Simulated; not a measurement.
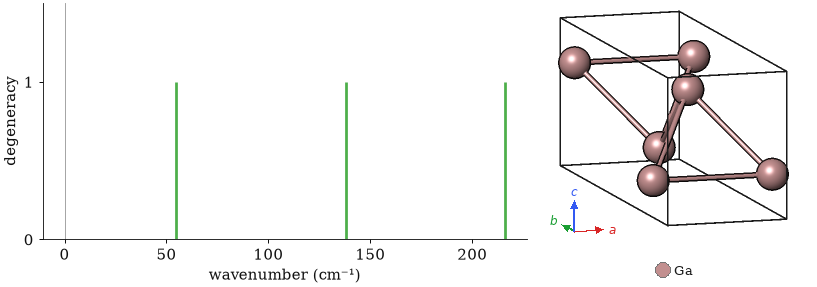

The plot gives the computed zone-centre optical phonon frequencies (the three acoustic modes are left out) for Ga, space group Cmcm (No. 63). The conventional cell is drawn beside the plot.

Starting cell:
```
Ga
1.0
     1.33662   -3.89949    0.00000
     1.33662    3.89949    0.00000
     0.00000    0.00000    3.21743
Ga
2
Direct
  0.86657 0.13343 0.25000
  0.13343 0.86657 0.75000
```

How it was computed, with an electronic-structure code: harmonic phonon frequencies at the zone centre with atoms at rest in the given cell, without the long-range term of polar modes, the three translations left out, imaginary frequencies are negative; plane waves with PAW datasets, Γ-centred k mesh. Level: PBEsol, no spin polarisation.

```tsv
setting	value
wave cutoff	420 eV
k mesh	16×16×14
occupations	Fermi–Dirac
smearing width	0.15 eV
pressure	5 GPa
phonon method	linear response
```

This calculation gives: highest mode 216.0 cm⁻¹ and lowest optical mode 54.5 cm⁻¹.

Now the cell is expanded by 5.0 % in volume, to 17.61 Å³/atom, with its shape relaxed. Predict the effect.

The highest mode falls from 216.0 to 197.7 cm⁻¹ (−8.5 %) and the lowest optical mode falls from 54.5 to 48.9 cm⁻¹ (−10 %). The shift of the highest mode amounts to a Grüneisen parameter of 1.81.

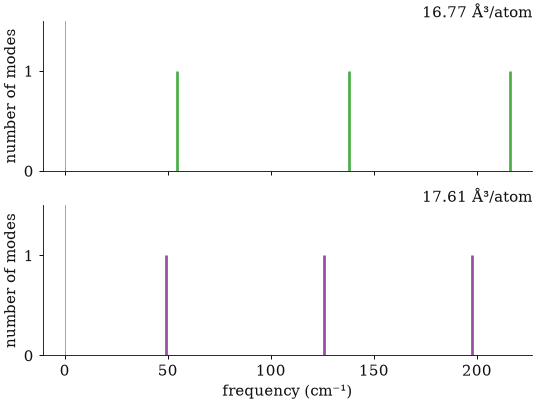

The two results together.

For both, limits of the calculation: metal sensitive to the k mesh.

Timing: of two timed runs behind this (PBEsol phonon), the shorter took 2 min of wall time and the longer 2.2 min, on one thread of Arm Neoverse V2. Launch command: `dft run input.yaml --threads 1 --pin off --max-ram 3072MiB --backend cpu --events-out ev --progress --plain --runs-dir out`. The hosts were shared, and the program was a development build.
